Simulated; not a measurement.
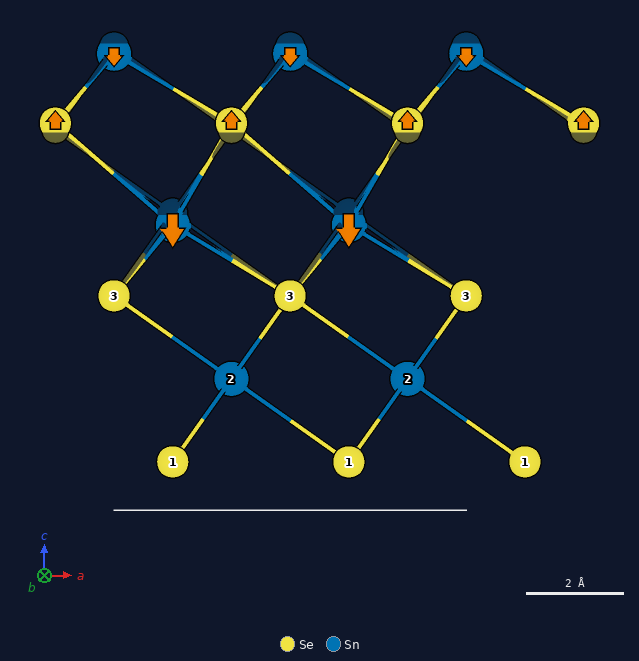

A constrained relaxation of a slab of composition SnSe (cut from the Fm-3m phase). The starting structure is drawn faded, the final one solid; orange arrows show the displacements, 3 times their true length.

Style: ball-and-stick. Shown: the 2 × 2 repeat of the cell, outlined in the plane, without the vacuum, along the b axis.

Case: clean slab, lower half held. The slab is the (1 1 1) face of SnSe. 3 atoms are held fixed.

Theory: DFT PBEsol, scalar-relativistic, plane waves, PAW. (plane-wave cutoff 420 eV; k-point mesh 9 × 9 × 1; occupations gaussian; smearing width 0.05 eV; no spin polarisation; dipole correction; atoms relaxed in a fixed cell; force threshold 0.03 eV/Å; at most 70 steps)

Q: Atoms of which element are displaced furthest, and by how much?

A: Tin: up to 0.25 Å, against 0.14 Å for selenium.

Q: What happened in the run?

A: The largest move is that of a Sn atom, 0.25 Å along the normal (−c). Largest moves by element: Sn 0.25 Å, Se 0.14 Å. The cell doesn't change. Among the contacts that change: Se–Sn 2.973 → 3.213 Å, Se–Sn 2.973 → 2.819 Å. Bond angles that change, for instance: Sn–Se–Sn 180.0° → 169.6°, Se–Sn–Se 180.0° → 170.2°, Se–Sn–Se 90.0° → 81.7°. Over 3 accepted moves (4 points after the start) the energy falls by 0.243 eV per cell of the calculation. Largest force component left free by the constraints: 0.91 eV/Å at the start, 0.011 eV/Å at the end. The line search rejected the trial step at point 2 of the run, counted from 0.

Timing: a run of the PBEsol relaxation behind this (6 atoms in its input) took 92 s (wall time) on 2 threads of Arm Neoverse V1, with a peak memory of 0.7 GiB. Command: `dft run input.yaml --threads 2 --pin off --max-ram 5120MiB --backend cpu --events-out ev --progress --plain --runs-dir out`. The host was shared, so the time is rough. The program was a development build.
